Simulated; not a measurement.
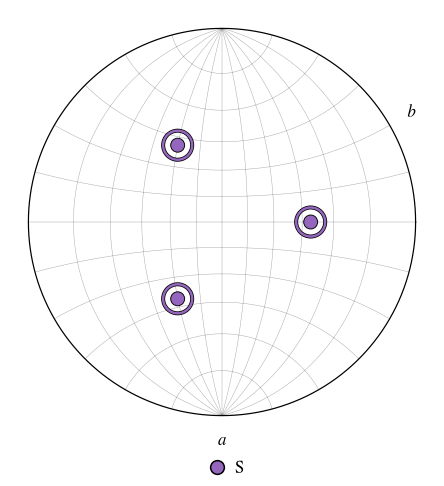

Directions from one tungsten atom at (1/3, 2/3, 0) to its bonded neighbours, in stereographic projection down c (filled: above the plane of the page or in it, open: below). Crystal: WS2, the geometry relaxed at fixed volume with the program, DFT PBE+D3(BJ), scalar-relativistic, plane waves, PAW. Geometry calculated from the standardised cell; symmetry tolerance 0.002 Å.

Neighbours are counted up to 3.09 Å for S.

```
W S
1.0
     3.16207    0.00000    0.00000
    -1.58103    2.73843    0.00000
     0.00000    0.00000   14.88457
W S
1 2
Direct
  0.33333 0.66667 0.00000
  0.66667 0.33333 0.89420
  0.66667 0.33333 0.10580
```

> How many neighbours are there, and at what angles?

6: 6 S at 2.41 Å. Angles between bonds: 82° (9×), 136° (6×).

> What is the site's symmetry in the crystal?

Point group -6m2 (D3h), order 12: one −6 axis, three twofold axes, four mirror planes. In No. 187, P-6m2 this is Wyckoff position 1c.

Time and hardware: the PBE+D3(BJ) fixed-volume relaxation behind this (3 atoms in its input) took 20 s (wall time) on one thread of AMD EPYC 9R14 (Zen 4). The host was shared, and the program was a development build.
